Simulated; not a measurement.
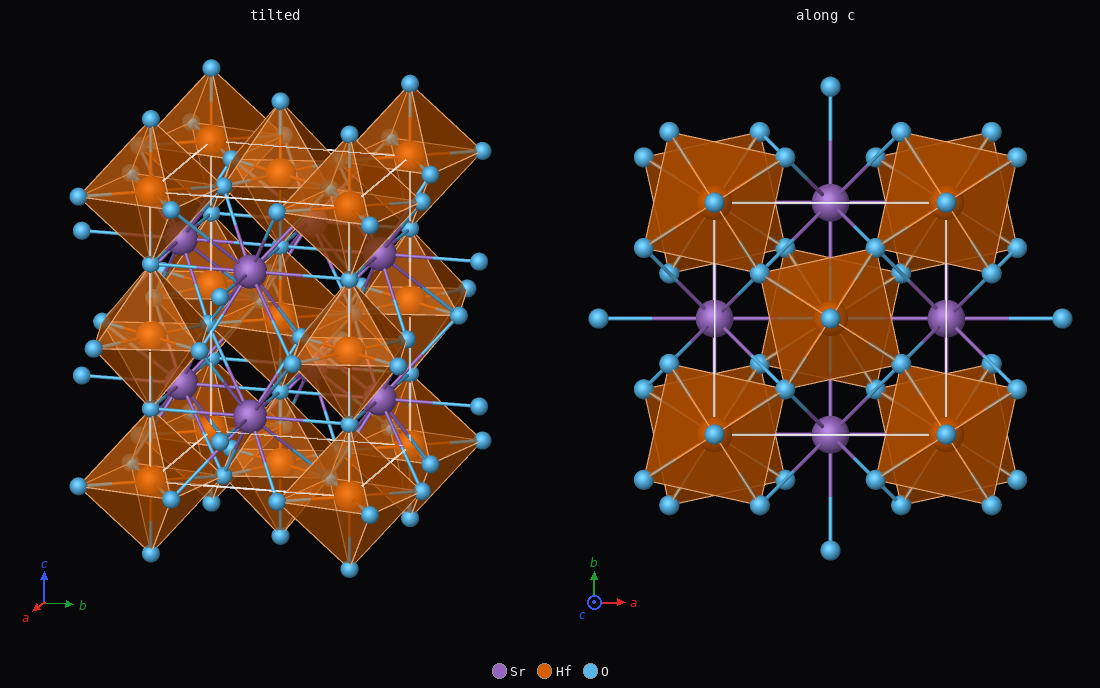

Structure drawing (polyhedral), viewed slightly off an axis and along the c axis. The frame is the conventional unit cell; atoms at its boundary are shown with their periodic copies. Some atoms of the next cells are drawn as well. Cell: a = 5.79 Å, b = 5.79 Å, c = 8.35 Å, α = 90.00°, β = 90.00°, γ = 90.00°.

The initial geometry was a structure listed in the Materials Project. Earlier steps of the study, as a rule a relaxation of our own, may have changed the cell and positions, so they can lie some per cent off the listed ones. The program was used for an electronic-structure calculation on it.

### Give a description of the structure.

Its composition is SrHfO3. It is body-centred tetragonal, space group I4/mcm (No. 140). Cell content 4 Sr, 4 Hf, 12 O; Z = 4. Counting contacts within bonding distance, the coordination numbers are Sr 12, Hf 6 and O 6.

Level of theory and settings: DFT PBE, scalar-relativistic, plane waves, PAW, a 420 eV plane-wave basis, k-points about 0.26 Å⁻¹ apart, Gaussian smearing of 0.02 eV, no spin polarisation.

### What is the band gap, if any?

An insulator at this level, with a gap of 4.12 eV, indirect.

### How are the electrons shared out in a Bader analysis?

Sr +1.59 e; Hf +2.59 e; O -1.39 e.

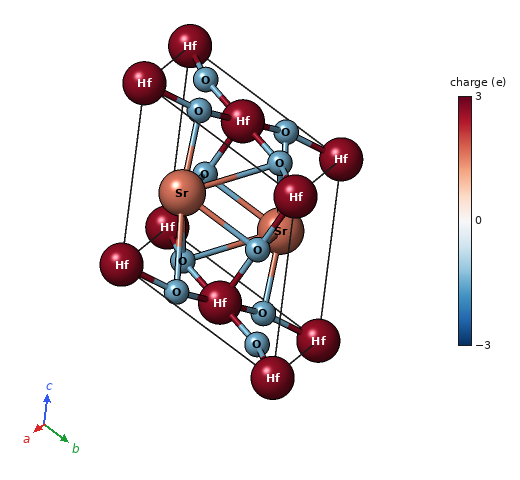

The atoms coloured by those charges. The run's cell of 10 atoms is drawn in a reduced setting, so axes and origin can differ from the first picture.

### Is this an equilibrium geometry for the method given?

Yes. All forces vanish to within 0.01 eV/Å. The pressure is 0.0 GPa, close to zero.

The PBE single point behind this (10 atoms in its input) took 3.4 min on one thread of Intel Xeon Platinum 8259CL (Skylake/Cascade Lake), with a peak memory of 1 GiB. Launch command: `dft run input.yaml --threads 1 --pin off --max-ram 2560MiB --backend cpu --events-out ev --progress --plain --runs-dir out`. The host was shared with other jobs. The program was a development build.
